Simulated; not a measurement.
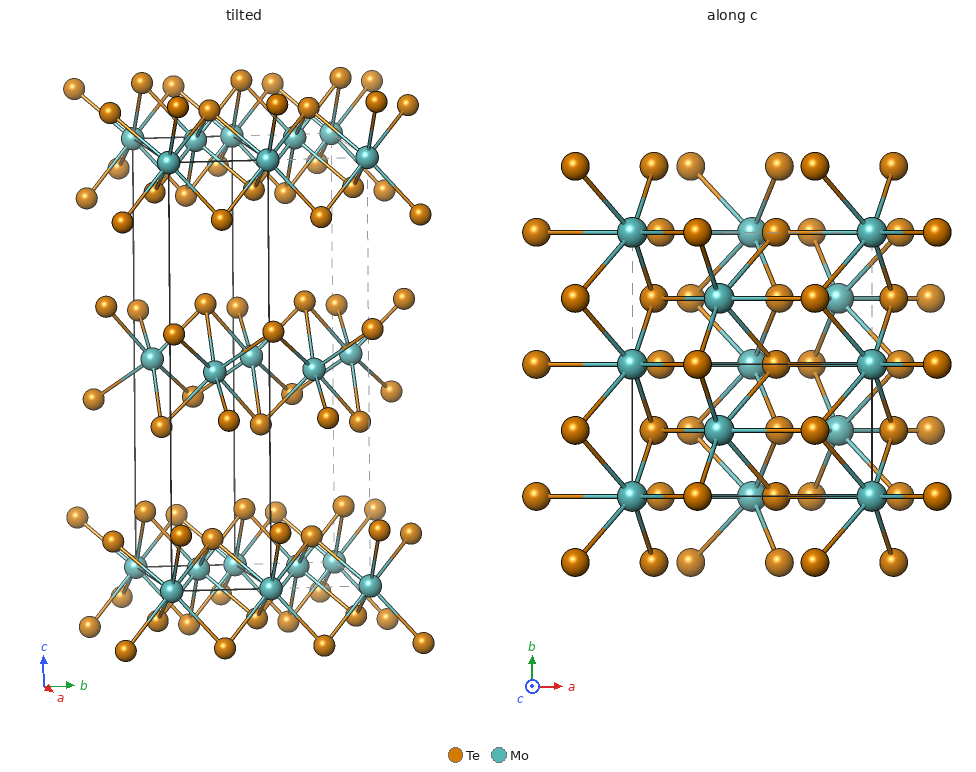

View slightly off an axis and along the c axis, drawn as a ball-and-stick model. A 1×2×1 array of cells is drawn; the unit cell has the solid edges. Some atoms of the next cells are drawn as well. Cell: a = 6.346 Å, b = 3.494 Å, c = 14.866 Å, α = 90.00°, β = 92.12°, γ = 90.00°.

It has the composition Te2Mo. Atoms per cell: 12 (8 Te, 4 Mo). Each Te atom is coordinated by three Mo in a trigonal pyramidal arrangement at about 2.7 to 2.8 Å. Each Mo has six Te at about 2.7 to 2.8 Å. Not all metal-metal contacts are counted. The bonds build Te2Mo layers parallel to (001).

The model was built from a structure listed in the Materials Project. Earlier steps of the study may have refined or changed the cell and positions. The program was used for an electronic-structure calculation on it.

At this level of theory the cell isn't at rest (stretched, at -5 GPa), so its distances can differ from those at equilibrium, the more so the softer the solid.

A run of the LDA single point behind this (12 atoms in its input) took 49 s on 2 threads of Arm Neoverse V1, with a peak memory of 0.97 GiB. The host was shared with other jobs. The program was a development build.
